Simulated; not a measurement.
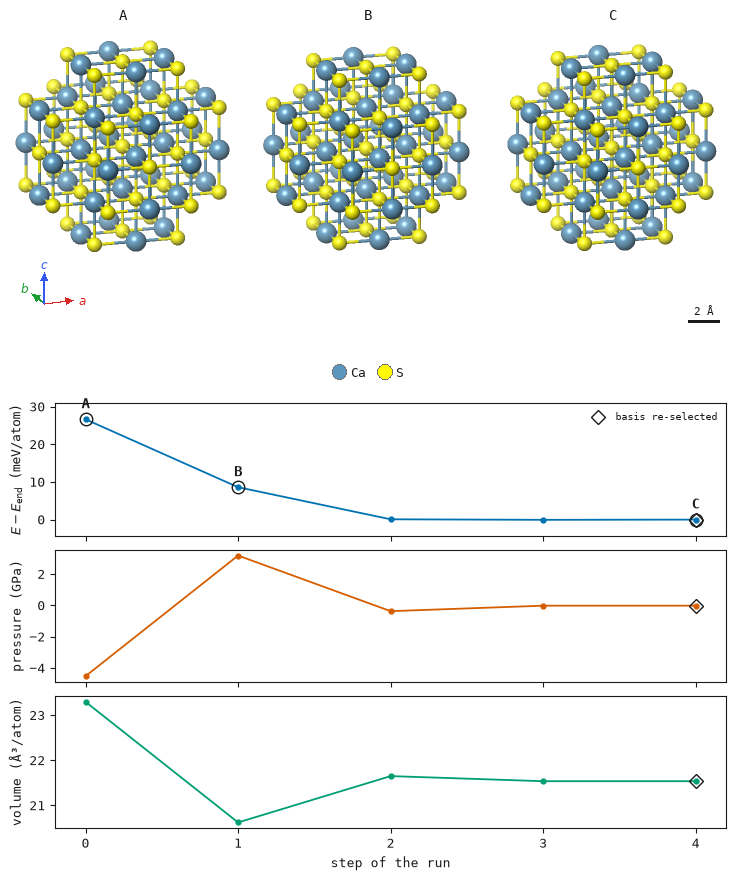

Frames of a relaxation of solid CaS (set up in Fm-3m), marked on the history of the run. A ball-and-stick model of the conventional cell (4 times the calculation's cell), seen slightly off an axis. Lengths and directions refer to the drawn axes.

Case: relaxed again under DFT LDA, scalar-relativistic, plane waves, PAW.

Level of theory: DFT LDA, scalar-relativistic, plane waves, PAW. (plane-wave cutoff 420 eV; k-point mesh 8 × 8 × 8; occupations gaussian; smearing width 0.02 eV; no spin polarisation; cell and atoms relaxed; force threshold 0.005 eV/Å; at most 50 steps)

> What happens along the run?

The atoms keep their places relative to the cell (all moves are under 0.005 Å). The volume changes by −7.6 %, with a = b = c 5.712 → 5.565 Å (−2.6 %). Some distances before and after: Ca–S 2.856 → 2.782 Å. The space group stays Fm-3m (No. 225). The energy falls by 26.6 meV per atom in 3 accepted moves (4 points after the start). All forces vanish by symmetry, so only the cell relaxes. Pressure: −4.52 GPa at the start and −0.02 GPa at the end. At 1 point the geometry stayed and the basis and grid were re-selected for the new cell (energy shift of 0.1 meV per atom at most each time). Energy changes below include the shifts from bases selected anew. From step 0 to 1: volume −11.5 %, energy −18.0 meV per atom. From step 1 to 4: volume +4.4 %, energy −8.6 meV per atom.

| step | E − E(0), meV/atom | pressure, GPa | volume, Å³/atom | note |
| --- | --- | --- | --- | --- |
| 0 | 0.00 | -4.52 | 23.296 |  |
| 1 | -18.03 | 3.19 | 20.624 |  |
| 2 | -26.56 | -0.37 | 21.651 |  |
| 3 | -26.70 | -0.02 | 21.537 |  |
| 4 | -26.64 | -0.02 | 21.537 | same geometry, new basis |

The LDA cell relaxation behind this (2 atoms in its input) needed 4.4 s (wall time) on one thread of Arm Neoverse V2. The command was `dft run input.yaml --threads 1 --pin off --max-ram 2560MiB --backend cpu --events-out ev --progress --plain --runs-dir out`. The host was shared, and the program was a development build.
